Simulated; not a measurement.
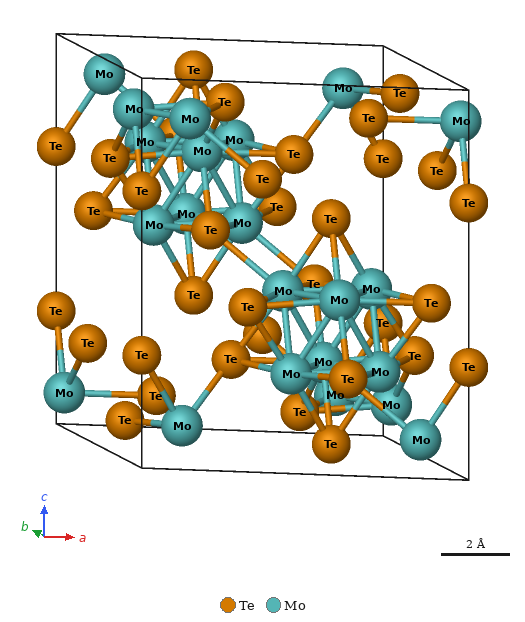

Figure 1. The structure as given in the input (ball-and-stick view of the cell 3 times as large as that of the calculation, set on its symmetry axes, seen slightly off an axis). An atom can appear more than once, as a periodic image. Near neighbours in the periodic cell (some may lie outside the picture): Te has 3 Mo at 2.73 Å; Te has 4 Mo at 2.71 to 2.82 Å; Mo has 4 Mo at 2.67 to 2.76 Å and 5 Te at 2.71 to 2.82 Å.

Geometry relaxation, with input and output: Mo$_{3}$Te$_{4}$ (part 1 of 2)

The run: geometry relaxation of Mo$_{3}$Te$_{4}$ (R-3, 14 atoms in the cell). Method and program: DFT PBEsol, scalar-relativistic, plane waves, PAW, no spin polarisation.

The structure derives from an entry of the Crystallography Open Database.

## The program's output
```
Engine: dft, x86_64-unknown-linux-gnu
Pseudopotentials: kind: paw
Pseudopotential: Te, paw, valence charge 16, recommended cutoff 420 eV (normal), Te.paw
Pseudopotential: Mo, paw, valence charge 14, recommended cutoff 420 eV (normal), Mo.paw
Functional definition: PBEsol
  exchange = pbesol_x
  correlation = pbesol_c
Crystal: 14 atoms, lattice volume = 345.944 Å³
Basis set: ecut = 420 eV, 6763 PW (Γ), exchange–correlation on 96×96×96 points (8 copies of the dense FFT grid, shifted against one another)
Bands: 128, of which v1, the nominal top of the filled ones, is band 106 counted from 1 (105 counted from 0)
Symmetry: 6 space group operations
Space group: R-3 (ITA 148), of the structure as read, at distance tolerance 7.0e-5 Å
k-points: 40 of 216
Non-local potential: Te, projectors of the file, l = 0: 2, l = 1: 2, l = 2: 2, l = 3: 2
Non-local potential: Mo, projectors of the file, l = 0: 3, l = 1: 2, l = 2: 2, l = 3: 1
PAW form: soft (Blöchl's): semilocal exchange-correlation on the pseudo side does not see the compensation charge
PAW frozen core: Te, regenerated for the run's functional, and the local potential with it (the file was generated under x = pbe(κ = 0.804, μ = 0.2195149727645171), c = pbe(β = 0.06672455060314922))
PAW frozen core: Mo, regenerated for the run's functional, and the local potential with it (the file was generated under x = pbe(κ = 0.804, μ = 0.2195149727645171), c = pbe(β = 0.06672455060314922))
PAW one-centre angular grid: Te, 590 points (default); XC on 64 Gauss nodes
PAW one-centre angular grid: Mo, 590 points (default); XC on 64 Gauss nodes
Initial density: superposition of atomic densities (neutral atoms: chi_scale 0, normalization atom), corrected by the library's trained network
Initial wavefunctions: pseudopotential atomic-orbital guess
Functional: x = pbesol(κ = 0.804, μ = 0.12345679012345678), c = pbesol(β = 0.046)
SCF iter   1: F=—  HF=-84600.518342 eV  |F-HF|=—  |Δ(HF+E_count)|=         —  Δρ=5.38e-3  dr2=7.05e-2  ethr=1.77e-3  ⟨swp⟩=6.0  Hψ=18593  notcnv=0
preconditioner: auto → LDOS  [metal: Δε(μ)=0.016 eV  Ē_g=6.862 eV  σ=0.100 eV  W_gap=0.09  n_scr=86 (ndim 8)  ℏωp=18.3 eV  f_vac=0.045  D(μ)=6.91/eV (n_scr^D=32)  β→1.0]
SCF iter   2: F=—  HF=-84600.527411 eV  |F-HF|=—  |Δ(HF+E_count)|=   9.07e-3  Δρ=2.40e-3  dr2=3.97e-2  ethr=3.33e-5  ⟨swp⟩=2.0  Hψ=10183  notcnv=0  defer=430
SCF iter   3: F=—  HF=-84600.516155 eV  |F-HF|=—  |Δ(HF+E_count)|=   1.13e-2  Δρ=8.53e-4  dr2=7.22e-3  ethr=1.87e-5  ⟨swp⟩=2.0  Hψ=8587  notcnv=0  defer=430
SCF iter   4: F=—  HF=-84600.514726 eV  |F-HF|=—  |Δ(HF+E_count)|=   1.43e-3  Δρ=2.08e-4  dr2=2.10e-4  ethr=3.41e-6  ⟨swp⟩=2.0  Hψ=6687  notcnv=0  defer=430
SCF iter   5: F=—  HF=-84600.514690 eV  |F-HF|=—  |Δ(HF+E_count)|=   3.58e-5  Δρ=4.58e-5  dr2=1.06e-5  ethr=9.90e-8  ⟨swp⟩=2.0  Hψ=8585  notcnv=0  defer=430
SCF iter   6: F=—  HF=-84600.515031 eV  |F-HF|=—  |Δ(HF+E_count)|=   3.41e-4  Δρ=1.53e-5  dr2=7.76e-7  ethr=5.02e-9  ⟨swp⟩=3.0  Hψ=8855  notcnv=0  defer=416
SCF iter   7: F=-84600.515031 eV  HF=-84600.515031 eV  |F-HF|=1.42e-8  |Δ(HF+E_count)|=   4.20e-8  Δρ=3.33e-6  dr2=3.96e-8  ethr=4.72e-11  ⟨swp⟩=14.9  Hψ=38252  notcnv=0
SCF 1 converged in 7 iterations: F = -84600.515031 eV  dr2 = 3.96e-8
  greatest PAW one-centre occupation: 0.999 electrons in one spin orbital (limit 2), on the Mo atom at site 13 (counted from 0), in its partial waves of l = 0
relax step   1: F+E_penalty+E_count = -84600.51503078 eV  Δ(F+E_penalty+E_count) = +0.000e0 eV  max|allowed force component| = 1.418e-2 eV/Å  Δτ_max = 0.0000 Å  P = +0.001 GPa  Ω = 345.944 Å³  (7 SCF iters, dr2 threshold 1.00e-7 eV, accepted)
Crystal: 14 atoms, lattice volume = 345.896 Å³
Initial density: handed on by an earlier stage of this run
Initial wavefunctions: those handed on with the density
iter 1 solved again at ethr=3.18e-8 eV; its pass at ethr=3.10e-3 eV (dr2=6.75e-5 eV) is discarded
SCF iter   1: F=—  HF=-84600.514732 eV  |F-HF|=—  |Δ(HF+E_count)|=         —  Δρ=1.69e-4  dr2=8.11e-5  ethr=3.18e-8  ⟨swp⟩=2.6  Hψ=19754  notcnv=0
preconditioner: auto → LDOS  [metal: Δε(μ)=0.018 eV  Ē_g=6.856 eV  σ=0.100 eV  W_gap=0.10  n_scr=86 (ndim 8)  ℏωp=18.3 eV  f_vac=0.044  D(μ)=7.22/eV (n_scr^D=32)  β→1.0]
SCF iter   2: F=—  HF=-84600.514702 eV  |F-HF|=—  |Δ(HF+E_count)|=   2.99e-5  Δρ=7.69e-5  dr2=4.65e-5  ethr=3.18e-8  ⟨swp⟩=3.0  Hψ=11714  notcnv=0
SCF iter   3: F=—  HF=-84600.514686 eV  |F-HF|=—  |Δ(HF+E_count)|=   1.58e-5  Δρ=2.75e-5  dr2=6.40e-6  ethr=2.19e-8  ⟨swp⟩=2.1  Hψ=7991  notcnv=0
SCF iter   4: F=—  HF=-84600.515056 eV  |F-HF|=—  |Δ(HF+E_count)|=   3.70e-4  Δρ=5.75e-6  dr2=1.33e-7  ethr=3.02e-9  ⟨swp⟩=2.0  Hψ=6719  notcnv=0
SCF iter   5: F=-84600.515056 eV  HF=-84600.515056 eV  |F-HF|=4.31e-9  |Δ(HF+E_count)|=   3.24e-8  Δρ=1.41e-6  dr2=7.99e-9  ethr=5.93e-12  ⟨swp⟩=6.2  Hψ=33367  notcnv=0
SCF 2 converged in 5 iterations: F = -84600.515056 eV  dr2 = 7.99e-9
  greatest PAW one-centre occupation: 0.999 electrons in one spin orbital (limit 2), on the Mo atom at site 12 (counted from 0), in its partial waves of l = 0
relax step   2: F+E_penalty+E_count = -84600.51505569 eV  Δ(F+E_penalty+E_count) = -2.491e-5 eV  max|allowed force component| = 1.039e-2 eV/Å  Δτ_max = 0.0023 Å  P = -0.003 GPa  Ω = 345.896 Å³  energy of the carried Pulay correction = +8.573e-6 eV  (5 SCF iters, dr2 threshold 1.26e-8 eV, accepted)
Crystal: 14 atoms, lattice volume = 345.841 Å³
iter 1 solved again at ethr=6.18e-9 eV; its pass at ethr=3.10e-3 eV (dr2=1.31e-5 eV) is discarded
SCF iter   1: F=—  HF=-84600.515151 eV  |F-HF|=—  |Δ(HF+E_count)|=         —  Δρ=7.95e-5  dr2=1.79e-5  ethr=6.18e-9  ⟨swp⟩=3.0  Hψ=20564  notcnv=0
preconditioner: auto → LDOS  [metal: Δε(μ)=0.017 eV  Ē_g=6.856 eV  σ=0.100 eV  W_gap=0.10  n_scr=86 (ndim 8)  ℏωp=18.3 eV  f_vac=0.044  D(μ)=7.17/eV (n_scr^D=32)  β→1.0]
SCF iter   2: F=—  HF=-84600.515120 eV  |F-HF|=—  |Δ(HF+E_count)|=   3.09e-5  Δρ=3.89e-5  dr2=1.13e-5  ethr=6.18e-9  ⟨swp⟩=2.5  Hψ=10296  notcnv=0
SCF iter   3: F=—  HF=-84600.515117 eV  |F-HF|=—  |Δ(HF+E_count)|=   2.80e-6  Δρ=1.24e-5  dr2=1.38e-6  ethr=5.33e-9  ⟨swp⟩=2.0  Hψ=7530  notcnv=0
SCF iter   4: F=—  HF=-84600.515117 eV  |F-HF|=—  |Δ(HF+E_count)|=   3.46e-7  Δρ=2.43e-6  dr2=1.89e-8  ethr=6.50e-10  ⟨swp⟩=2.0  Hψ=7034  notcnv=0
SCF iter   5: F=-84600.515117 eV  HF=-84600.515117 eV  |F-HF|=1.46e-10  |Δ(HF+E_count)|=   4.73e-9  Δρ=5.86e-7  dr2=8.24e-10  ethr=3.18e-12  ⟨swp⟩=9.0  Hψ=29204  notcnv=0
SCF 3 converged in 5 iterations: F = -84600.515117 eV  dr2 = 8.24e-10
relax step   3: F+E_penalty+E_count = -84600.51511680 eV  Δ(F+E_penalty+E_count) = -6.111e-5 eV  max|allowed force component| = 5.798e-4 eV/Å  Δτ_max = 0.0012 Å  P = +0.001 GPa  Ω = 345.841 Å³  energy of the carried Pulay correction = +1.854e-5 eV  (5 SCF iters, dr2 threshold 6.74e-9 eV, accepted)
Initial wavefunctions: pseudopotential atomic-orbital guess (no wavefunctions were taken with the density)
iter 1 solved again at ethr=2.36e-7 eV; its pass at ethr=3.10e-3 eV (dr2=5.00e-4 eV) is discarded
SCF iter   1: F=—  HF=-84600.514765 eV  |F-HF|=—  |Δ(HF+E_count)|=         —  Δρ=1.18e-6  dr2=4.64e-9  ethr=2.36e-7  ⟨swp⟩=3.4  Hψ=30195  notcnv=0
eigensolver tolerance schedule: the retry pair's looser diagonalisation over-reported the residual by 107766.78 of it (diagonalisation noise at an unbounded share of the residual, at the tolerance the schedule requests for it); recorded, not acted on — ethr = c·dr2/N_el stays at c = 1.0e-1
preconditioner: auto → LDOS  [metal: Δε(μ)=0.017 eV  Ē_g=6.856 eV  σ=0.100 eV  W_gap=0.10  n_scr=86 (ndim 8)  ℏωp=18.3 eV  f_vac=0.044  D(μ)=7.18/eV (n_scr^D=32)  β→1.0]
SCF iter   2: F=—  HF=-84600.515102 eV  |F-HF|=—  |Δ(HF+E_count)|=   3.37e-4  Δρ=1.27e-6  dr2=7.94e-9  ethr=2.19e-12  ⟨swp⟩=4.0  Hψ=15360  notcnv=0
SCF iter   3: F=—  HF=-84600.515102 eV  |F-HF|=—  |Δ(HF+E_count)|=   2.59e-9  Δρ=4.98e-7  dr2=1.12e-9  ethr=2.19e-12  ⟨swp⟩=2.0  Hψ=9125  notcnv=0
SCF iter   4: F=—  HF=-84600.515102 eV  |F-HF|=—  |Δ(HF+E_count)|=  1.02e-10  Δρ=2.43e-7  dr2=3.86e-10  ethr=1.00e-12  ⟨swp⟩=1.0  Hψ=5120  notcnv=0
SCF iter   5: F=-84600.515102 eV  HF=-84600.515102 eV  |F-HF|=2.91e-11  |Δ(HF+E_count)|=  4.37e-11  Δρ=1.15e-7  dr2=5.14e-11  ethr=1.00e-12  ⟨swp⟩=6.6  Hψ=25453  notcnv=0
SCF 4 converged in 5 iterations: F = -84600.515102 eV  dr2 = 5.14e-11
relax step   4: F+E_penalty+E_count = -84600.51510242 eV  Δ(F+E_penalty+E_count) = +1.437e-5 eV  max|allowed force component| = 5.786e-4 eV/Å  Δτ_max = 0.0000 Å  P = +0.001 GPa  Ω = 345.841 Å³  stress off target by 3.48e-3 GPa  SCF on the basis re-selected at this cell (its energy is not comparable with the rows above)  (5 SCF iters)
```

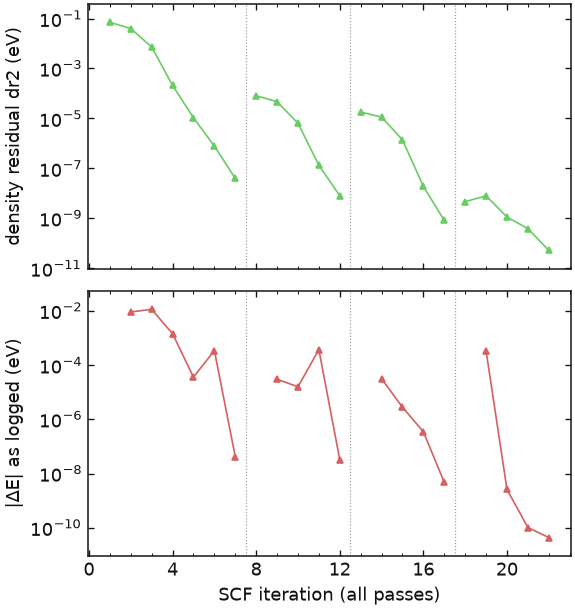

Figure 2. Convergence of the self-consistent field: density residual dr2 and size of the energy change against the SCF iteration. The dotted lines part the SCF passes of the relaxation: geometry steps, rejected trials and re-solves on a re-selected basis. The passes take 7, 5, 5 and 5 iterations.

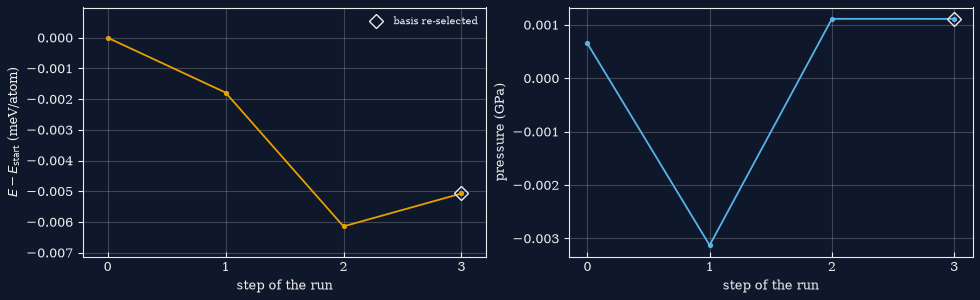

Figure 3. Progress of the relaxation, step by step (the first geometry is step 0 here and step 1 in the log). The atoms keep their places (all moves are under 0.005 Å). The cell doesn't change. The space group stays R-3 (No. 148). After 2 geometry steps the energy has fallen by next to nothing (0.0 meV per atom). The largest force component goes from 0.014 to 0.00058 eV/Å. The pressure goes from 0.00 to 0.00 GPa. A last SCF at the same geometry on a re-selected plane-wave basis shifts the energy by +0.0 meV per atom.

```
basis re-selected at this cell: Δ(F+E_penalty+E_count) = +1.437e-5 eV, ΔP = -0.000 GPa vs the last step (what re-selecting the basis moved, of the pressure what is left beyond the Pulay correction that the steps carried, after the strain that the cell walked since its last selection, with what the two solves' SCF thresholds leave and, on support functions, any second-order correction that the steps lacked; it is no measure of the basis error at this ecutwfc). This SCF's stress stands 3.48e-3 GPa from its target on what of the cell is left free (relax.cell.stress_tol is 5.00e-2 GPa) and its largest allowed force component is 5.79e-4 eV/Å (relax.f_tol is 5.00e-3 eV/Å): within both
SCF converged after 5 iterations
Free energy (F): -84600.515102 eV
Harris-Foulkes:  -84600.515102 eV  (|F-HF|=2.91e-11)
Internal energy: -84600.479216 eV  (E = F + TS)
E sigma→0 (E₀):  -84600.497159 eV
Entropy (-TS):   -0.035887 eV (-2.563 meV/atom)
Fermi energy:    12.228445 eV
--- Per-component energies (eV) ---
  E_band       = -2652.028043
  E_kinetic    = 4111.174166
  E_local      = -19384.031810  (includes V_loc(G=0)·N_el)
  E_nonlocal   = -1586.201510
  E_hartree    = 10170.296432
  E_xc         = -2086.767560
  E_vxc        = -2211.567299  (∫ρ·V_xc dr)
  E_paw        = -55547.082275  (= ΣΔE_a)
  E_vpaw       = -3921.992282  (= ΣTr[D̂ρ^β])
  E_aug_tail   = -0.001179  (compensation charges beyond the density's cutoff)
  E_ewald      = -20282.119796
  E_core_change = 4.254318  (= ΣΔE_core)
  E_smearing   = -0.035887  (= −TS)
  E_closure    = -0.000000  (closes the sum)
  Σ components = -84600.515102   (vs F -84600.515102, Δ=0.00e0)
--- Forces (eV/Å), atoms counted from 1 ---
  atom   1  Te    -0.00000000     0.00000000    -0.00034307
  atom   2  Te    -0.00000000    -0.00000000     0.00034307
  atom   3  Te    -0.00013008     0.00057864     0.00015523
  atom   4  Te    -0.00043608    -0.00040198     0.00015523
  atom   5  Te     0.00056616    -0.00017667     0.00015523
  atom   6  Te     0.00013008    -0.00057864    -0.00015523
  atom   7  Te     0.00043608     0.00040198    -0.00015523
  atom   8  Te    -0.00056616     0.00017667    -0.00015523
  atom   9  Mo     0.00009616    -0.00025872     0.00031365
  atom  10  Mo     0.00017598     0.00021264     0.00031365
  atom  11  Mo    -0.00027214     0.00004608     0.00031365
  atom  12  Mo    -0.00009616     0.00025872    -0.00031365
  atom  13  Mo    -0.00017598    -0.00021264    -0.00031365
  atom  14  Mo     0.00027214    -0.00004608    -0.00031365
  max |Σ_I F_I| component: 2.82e-18 eV/Å
--- Stress (GPa, compression-positive) ---
       -0.000071      -0.000000      -0.000000
        0.000000      -0.000071       0.000000
       -0.000000       0.000000       0.003477
  P = ⅓ Tr σ = 0.0011 GPa (0.011 kbar)
--- Band table (eV; the first three rows and the last of 40) ---
  k-point 0: bands = ["-48.3065", "-48.2021", "-48.1695", "-48.1695", "-48.1197", "-48.1197", "-24.3764", "-24.3764", "-24.3761", "-24.3724", "-24.3706", "-24.3706", "-24.3649", "-24.3625", "-24.3620", "-24.3620", "-24.3610", "-24.3610", "-24.3566", "-24.3519", "-24.3519", "-24.3519", "-24.3503", "-24.3503", "-24.3172", "-24.3172", "-24.3162", "-24.3150", "-24.3150", "-24.3141", "-24.3095", "-24.3090", "-24.3072", "-24.3072", "-24.3065", "-24.3065", "-24.2320", "-24.2320", "-24.2319", "-24.2319", "-24.2156", "-24.2156", "-24.2150", "-24.2150", "-24.2102", "-24.2097", "-22.8624", "-22.7221", "-22.6634", "-22.6566", "-22.6566", "-22.6468", "-22.6468", "-22.3199", "-22.3199", "-22.2513", "-22.0992", "-22.0992", "-22.0968", "-22.0777", "-21.9998", "-21.9998", "-21.9985", "-21.9985", "-0.3472", "1.0436", "1.0436", "1.2191", "1.3815", "1.3847", "1.3847", "1.7873", "6.9639", "6.9639", "7.1832", "7.6178", "7.6178", "7.7477", "8.1713", "8.2103", "8.2103", "8.2473", "8.6454", "8.6454", "8.9612", "9.2457", "9.2457", "9.5283", "9.7691", "9.7691", "10.2851", "10.4980", "10.5282", "10.5282", "10.7300", "10.7912", "10.7912", "10.8376", "10.8376", "11.2690", "11.3036", "11.3036", "11.5788", "12.0266", "12.0266", "12.1408", "12.9179", "12.9179", "13.8482", "13.8482", "13.9114", "13.9114", "14.0576", "14.4419", "14.7482", "14.9858", "14.9858", "15.1920", "15.1920", "15.2078", "15.6097", "15.6097", "15.6555", "15.8772", "15.8772", "16.5619", "16.8545", "17.6993"]
```

Cost: the PBEsol cell relaxation behind this (14 atoms in its input) took 61 s (wall time) on 8 threads of Intel Xeon Platinum 8259CL (Skylake/Cascade Lake), with a peak memory of 2.7 GiB. Command: `dft run input.yaml --threads 8 --pin off --max-ram 22528MiB --backend cpu --events-out ev --progress --plain --runs-dir out`. The host was shared, and the program was a development build.
